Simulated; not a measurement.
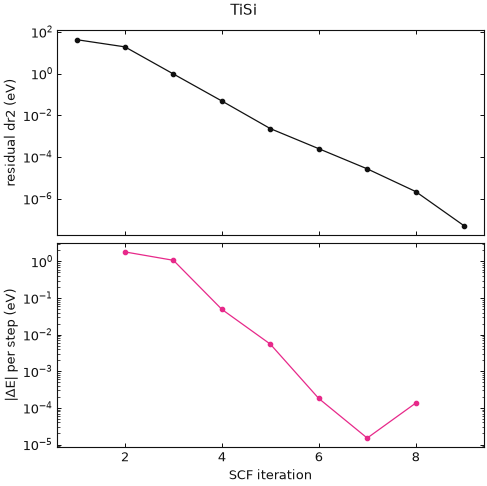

The plot shows the SCF iterations of a calculation: density residual dr2, step-to-step change of the Harris–Foulkes energy. Energy differences below 3 × 10⁻⁶ eV aren't drawn. The starting density is a sum of atomic densities corrected by a trained network.

TiSi (16 atoms in the cell), run with an electronic-structure code.

```
crystal:
  lattice:
    - [0.0, -2.89795511, 0.0]
    - [0.0, 0.0, -3.97103793]
    - [10.92290057, 0.0, 0.0]
  atoms:
    - { symbol: Ti, position: [0.75, 0.6294133798, 0.2674132281] }
    - { symbol: Ti, position: [0.75, 0.6294133798, 0.739947996] }
    - { symbol: Ti, position: [0.25, 0.3705866202, 0.1009748769] }
    - { symbol: Ti, position: [0.25, 0.3705866202, 0.5735096447] }
    - { symbol: Ti, position: [0.25, 0.1294133798, 0.3372422608] }
    - { symbol: Ti, position: [0.25, 0.1294133798, 0.8097770286] }
    - { symbol: Ti, position: [0.75, 0.8705866202, 0.0311458442] }
    - { symbol: Ti, position: [0.75, 0.8705866202, 0.503680612] }
    - { symbol: Si, position: [0.75, 0.1463727589, 0.2050428207] }
    - { symbol: Si, position: [0.75, 0.1463727589, 0.6775775885] }
    - { symbol: Si, position: [0.25, 0.8536272411, 0.1633452843] }
    - { symbol: Si, position: [0.25, 0.8536272411, 0.6358800521] }
    - { symbol: Si, position: [0.25, 0.6463727589, 0.3996126682] }
    - { symbol: Si, position: [0.25, 0.6463727589, 0.872147436] }
    - { symbol: Si, position: [0.75, 0.3536272411, 0.9138449725] }
    - { symbol: Si, position: [0.75, 0.3536272411, 0.4413102046] }
basis:
  ecutwfc: 420
kpoints:
  mp_grid: { grid: [11, 8, 3] }
hamiltonian:
  xc: pbesol
scf:
  occupations: { method: gaussian, width: 0.15 }
  max_iter: 100
output:
  forces: true
  eigenvalues: true
  stress: true
```

Run as:
```bash
dft run input.yaml --threads 2 --pin off --max-ram 5120MiB --backend cpu --events-out ev --progress --plain --runs-dir out
```

### Did the calculation converge?

Converged, in 9 iterations. The residual falls at every step. From the first spectrum the program read the system as a metal and chose the Kerker preconditioner.

### Read the residual at the first and at the last step drawn.

It starts near 40 and ends near 5 × 10⁻⁸ eV.

### Is anything amiss with this input?

The input holds a fault (a lattice far too small). The SCF closed all the same, which doesn't make the results meaningful for the real system.

The run behind this (16 atoms in its input) needed 21 s on 2 threads of AMD EPYC 9R45 (Zen 5), with a peak memory of 0.88 GiB. The host was shared, so the time is rough. The program was a development build.
